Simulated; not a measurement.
# CuPt₁₆Se₃₂ (cell with a defect): what the fields show

CuPt₁₆Se₃₂ (cell with a defect), 49 atoms, a = 11.87 Å, b = 11.87 Å, c = 11.87 Å, α = 101.55°, β = 113.55°, γ = 113.59°.

The program warned that a starting moment wasn't kept; spin-polarised, but the moments vanished.

The calculation used DFT PBE, scalar-relativistic, plane waves, PAW.

The density is the valence pseudo-density of a PAW calculation; it isn't the true density close to the nuclei.

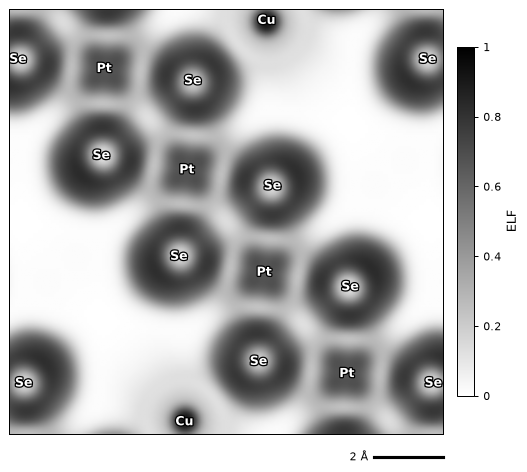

Figure 1. Electron localisation function on the (011̄) plane of the calculation cell.

**What do the fields say about this system?**

Atoms in the plane: Pt, Se and Cu.
Pt–Se (2.53 Å): the ELF is about 0.50 at the midpoint.
Cu–Se (2.77 Å): the ELF is about 0.35 at the midpoint.
Pt–Se (2.59 Å): the ELF is about 0.45 at the midpoint.
The features right at Pt and Cu lie inside the PAW spheres, where the map follows smoothed inner orbitals and isn't to be read closely.

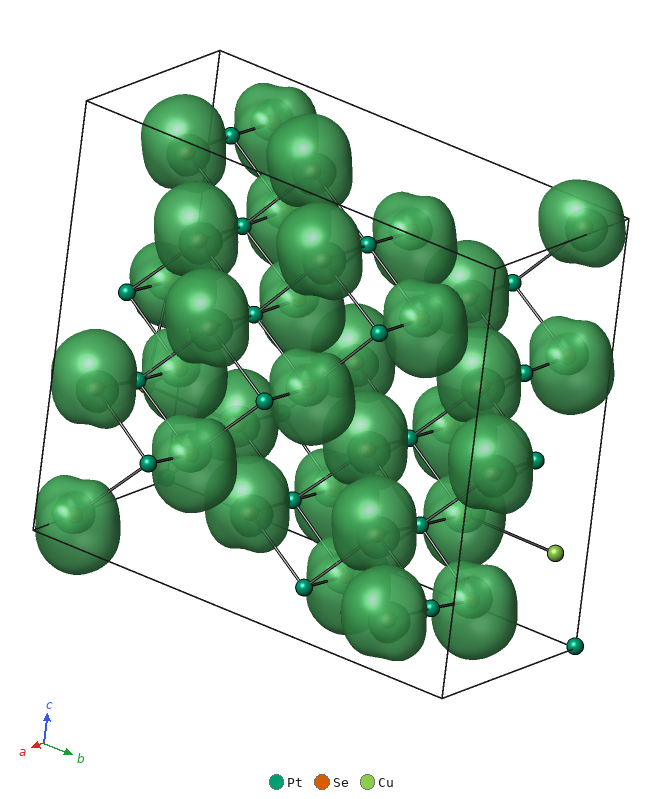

Figure 2. Isosurface of the electron localisation function at 0.65 (green), seen slightly off an axis. Core shells and regions of very low density are left out. Sticks mark near contacts.

**Identify the bonds, lone pairs and shells in this picture.**

The surface consists of 32 regions wrapped around Se (the valence shell of each), counted in one cell of 49 atoms. Any copies at cell faces, edges or corners count once. Profiles from the grid: Pt–Se (2.52 Å): the ELF is about 0.50 at the midpoint.

Cost: the PBE relaxation behind this (49 atoms in its input) took 5.5 min on 4 threads of AMD EPYC 9R45 (Zen 5), with a peak memory of 7.5 GiB. Command: `dft run input.yaml --threads 4 --pin off --max-ram 10240MiB --backend cpu --events-out ev --progress --plain --runs-dir out`. The host was shared with other jobs. The program was a development build.
